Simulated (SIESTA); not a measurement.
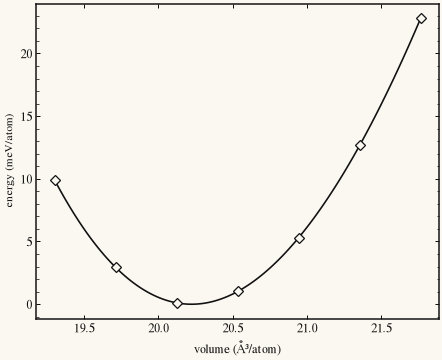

The figure shows the energy against volume for GeS, space group Pnma (No. 62).

Starting cell:
```
CELL_PARAMETERS angstrom
10.48100 0.00000 0.00000
0.00000 3.64600 0.00000
0.00000 0.00000 4.29900
ATOMIC_POSITIONS crystal
Ge 0.87790 0.75000 0.87230
Ge 0.62210 0.25000 0.37230
Ge 0.37790 0.75000 0.62770
Ge 0.12210 0.25000 0.12770
S 0.15050 0.75000 0.49770
S 0.34950 0.25000 0.99770
S 0.65050 0.75000 0.00230
S 0.84950 0.25000 0.50230
```

Method: DFT in numerical atomic orbitals with pseudopotentials, no spin polarisation; energies at scaled volumes of the given cell, shape and fractions fixed, counted from the fit's minimum, third-order Birch-Murnaghan fit (SIESTA 5.4.2). Level: LDA.

```json
{"setting": "k mesh", "value": "2×5×4"}
{"setting": "occupations", "value": "Fermi–Dirac"}
{"setting": "smearing width", "value": "0.05 eV"}
{"setting": "potentials", "value": "PseudoDojo 0.4 standard, converted to PSML, two zetas on semicore shells"}
{"setting": "program settings", "value": "basis DZP, mesh cutoff 800 Ry"}
```

This calculation gives: equilibrium volume 20.22 Å³/atom and bulk modulus 70.1 GPa.

Now the level changes from LDA to PBEsol. What happens?

The equilibrium volume rises from 20.22 to 20.75 Å³/atom (+2.6 %) and the bulk modulus falls from 70.1 to 66.2 GPa (−5.6 %).

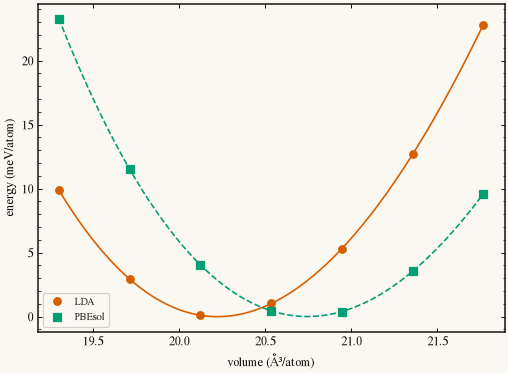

The two results together.

For both, limits of the calculation: mulliken charges of long orbitals; the atomic fractions, and in a volume scan the shape, are frozen while scaling, which makes layered, chain and framework solids too stiff.

V0 and the bulk modulus come from third-order Birch–Murnaghan fits.

Wall times with 8 atoms in the input: LDA single point (7 runs), 2.7 to 3.1 min each; PBEsol single point (7 runs), 2.9 to 3.2 min each; LDA equation of state, 20 min; PBEsol equation of state, 21 min. They ran on one thread of Arm Neoverse V1. The times give a sense of scale, and aren't a controlled comparison. The hosts were shared, so the times are rough.
